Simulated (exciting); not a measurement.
**Energy of Ni along an even scaling of the cell**

System: Ni (Fm-3m, 1 atom in the cell).
Method: Kohn-Sham DFT of a periodic cell, PBEsol, all-electron LAPW+lo, shipped species files, spin-polarised (exciting sodium).

The 7 runs differ only in the geometry, by an even scaling of the cell at fixed fractional positions. The structure derives from a Materials Project entry.

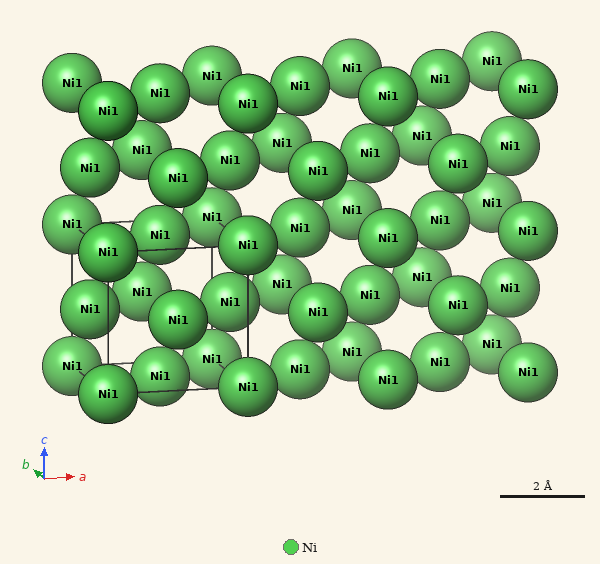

Figure 1. The structure of run 4 (spheres-only view of the cell 4 times as large as that of the calculation, set on its symmetry axes, repeated 3 × 1 × 2, seen slightly off an axis; atoms are numbered from 1 in the order of the input).

## Input of run 4
```
<input>
  <title>Ni</title>
  <structure speciespath="./" tshift="false">
    <crystal scale="1">
      <basevect>0.000000000000 3.283536964933 3.283536964933</basevect>
      <basevect>3.283536964933 0.000000000000 3.283536964933</basevect>
      <basevect>3.283536964933 3.283536964933 0.000000000000</basevect>
    </crystal>
    <species speciesfile="Ni.xml" rmt="2">
      <atom coord="0.000000000000 0.000000000000 0.000000000000" bfcmt="0 0 -8"/>
    </species>
  </structure>
  <groundstate do="fromscratch" ngridk="13 13 13" rgkmax="9" gmaxvr="14" lmaxapw="10" lmaxmat="10" lmaxvr="8" xctype="GGA_PBE_SOL" stype="Fermi Dirac" swidth="0.00183747" nempty="20" ValenceRelativity="iora*" epsengy="1e-05" epspot="1e-05" maxscl="90" tforce="true" outputlevel="normal">
    <spin reducebf="0.5"/>
  </groundstate>
  <properties>
    <chargedensityplot>
      <plot3d>
        <box grid="13 13 13">
          <origin coord="0 0 0"/>
          <point coord="1 0 0"/>
          <point coord="0 1 0"/>
          <point coord="0 0 1"/>
        </box>
      </plot3d>
    </chargedensityplot>
    <elfplot>
      <plot3d>
        <box grid="13 13 13">
          <origin coord="0 0 0"/>
          <point coord="1 0 0"/>
          <point coord="0 1 0"/>
          <point coord="0 0 1"/>
        </box>
      </plot3d>
    </elfplot>
    <exccplot>
      <plot3d>
        <box grid="13 13 13">
          <origin coord="0 0 0"/>
          <point coord="1 0 0"/>
          <point coord="0 1 0"/>
          <point coord="0 0 1"/>
        </box>
      </plot3d>
    </exccplot>
  </properties>
</input>
```

Command:
```bash
OMP_NUM_THREADS=1 exciting_smp
```

Lattice vectors (Å) and fractional positions of run 4:
```
   0.000000    1.737573    1.737573
   1.737573    0.000000    1.737573
   1.737573    1.737573    0.000000
Ni  0.000000  0.000000  0.000000
```

Run 2 has the same physical settings and fractional positions; its lattice vectors (Å) are:
```
   0.000000    1.714089    1.714089
   1.714089    0.000000    1.714089
   1.714089    1.714089    0.000000
```

## Results, with one run withheld

| run | volume per atom (Å³) | free energy per atom, from the lowest run given (meV) |
| --- | --- | --- |
| 1 | 9.862 | 21.40 |
| 2 | 10.072 | ? |
| 3 | 10.282 | 0.27 |
| 4 | 10.492 | 0.00 |
| 5 | 10.702 | 4.92 |
| 6 | 10.912 | 15.61 |
| 7 | 11.122 | 31.03 |

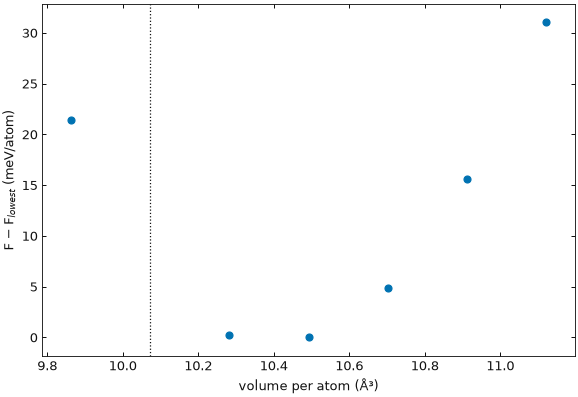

Figure 2. Free energy per atom of the runs given; the dotted line marks run 2.

Fit the runs given and predict run 2.

A cubic polynomial in V^(−2/3) (the Birch–Murnaghan form), fitted to the 6 runs given, misses them by at most 0.21 meV per atom. With x = V^(−2/3) − 0.20791 Å⁻², it reads F = 0.65407 − 1438.4 x + 3.8194e+05 x² − 3.4132e+05 x³ (meV per atom). At run 2 it gives 7.37 meV per atom, and the run itself gives 3.93. The fit has its minimum at 10.406 Å³ per atom, where V d²F/dV² gives 229 GPa: the bulk modulus at this level, since symmetry fixes the shape and the positions.

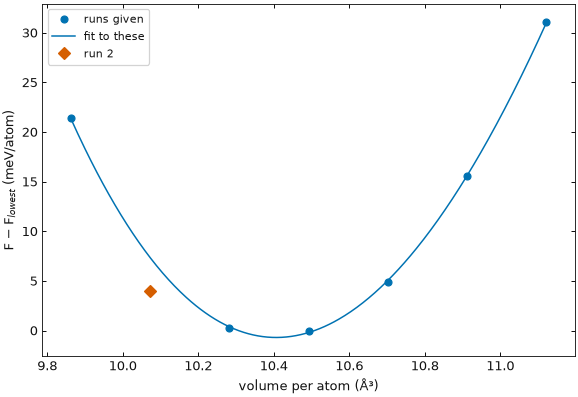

Figure 3. The fit and the withheld run.

## Some lines of the output (run 2)
```
[...]
 Fermi energy                               :         0.37122521
 DOS at Fermi energy (states/Ha/cell)       :        40.13870657
 Absolute change in total energy   (target) :  0.121353E-03  ( 0.100000E-04)
 Total energy                               :     -1519.55659086
 Fermi energy                               :         0.37122185
 DOS at Fermi energy (states/Ha/cell)       :        40.13794487
 Absolute change in total energy   (target) :  0.849487E-05  ( 0.100000E-04)
 Total energy                               :     -1519.55659051
 Fermi energy                               :         0.37122005
 DOS at Fermi energy (states/Ha/cell)       :        40.13754616
 Absolute change in total energy   (target) :  0.358704E-06  ( 0.100000E-04)
 Total energy                               :     -1519.55667001
 Fermi energy                               :         0.37122000
 DOS at Fermi energy (states/Ha/cell)       :        40.13752011
```

Notes: Points of doubt noted for this run: forces with spin.

Wall time of the runs: PBEsol equation of state (6 runs), 52 to 85 s each; PBEsol single point, 1.7 min. They ran on one thread of Intel Xeon Platinum 8488C (Sapphire Rapids). This isn't a like-for-like benchmark. The hosts were shared, so the times are rough.
